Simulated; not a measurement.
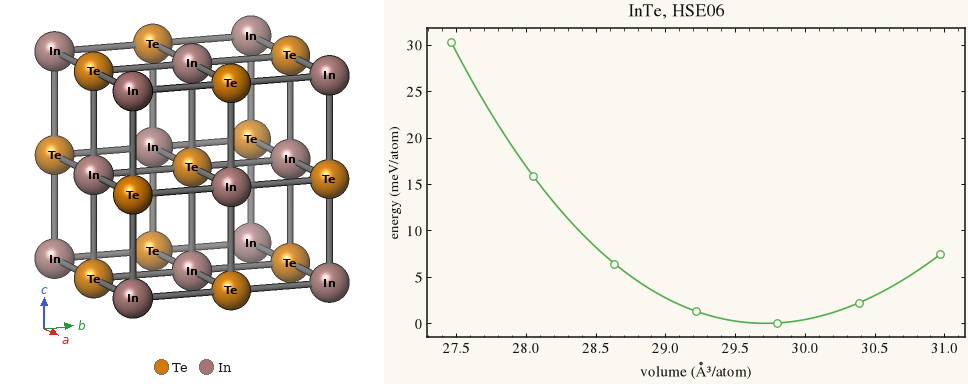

The plot gives the computed energy against volume for InTe, space group Fm-3m (No. 225). The conventional cell is drawn beside the plot.

The given structure:
```cif
data_structure
_symmetry_space_group_name_H-M 'P 1'
_symmetry_Int_Tables_number 1
_cell_length_a 4.3558
_cell_length_b 4.3558
_cell_length_c 4.3558
_cell_angle_alpha 60.000
_cell_angle_beta 60.000
_cell_angle_gamma 60.000
_cell_volume 58.44
loop_
_atom_site_label
_atom_site_type_symbol
_atom_site_fract_x
_atom_site_fract_y
_atom_site_fract_z
_atom_site_occupancy
Te1 Te 0.50000 0.50000 0.50000 1
In1 In 0.00000 0.00000 0.00000 1
```

Computed with an electronic-structure code: plane-wave DFT, no spin polarisation; energies at scaled volumes of the given cell, shape and fractions fixed, counted from the fit's minimum, third-order Birch-Murnaghan fit. Level: HSE06.

k mesh 4×4×4; occupations Fermi–Dirac; smearing width 0.05 eV; potentials built-in PAW; wave cutoff 420 eV; density cutoff 1680 eV.

From this curve and the settings, what does the calculation give for the pressure at the same points?

The pressure falls from 4.66 GPa at volume 27.46 Å³/atom to −1.81 GPa at 30.97 Å³/atom, and changes sign near 29.71 Å³/atom.

| volume (Å³/atom) | pressure (GPa) |
| --- | --- |
| 27.46 | 4.66 |
| 28.05 | 3.24 |
| 28.63 | 1.97 |
| 29.22 | 0.85 |
| 29.80 | −0.15 |
| 30.39 | −1.03 |
| 30.97 | −1.81 |

Keep in mind: coarse k mesh.

The HSE06 equation of state behind this (2 atoms in its input) took 84 s of wall time on 2 threads of AMD EPYC 7R13 (Zen 3). The host was shared with other jobs. The program was a development build.
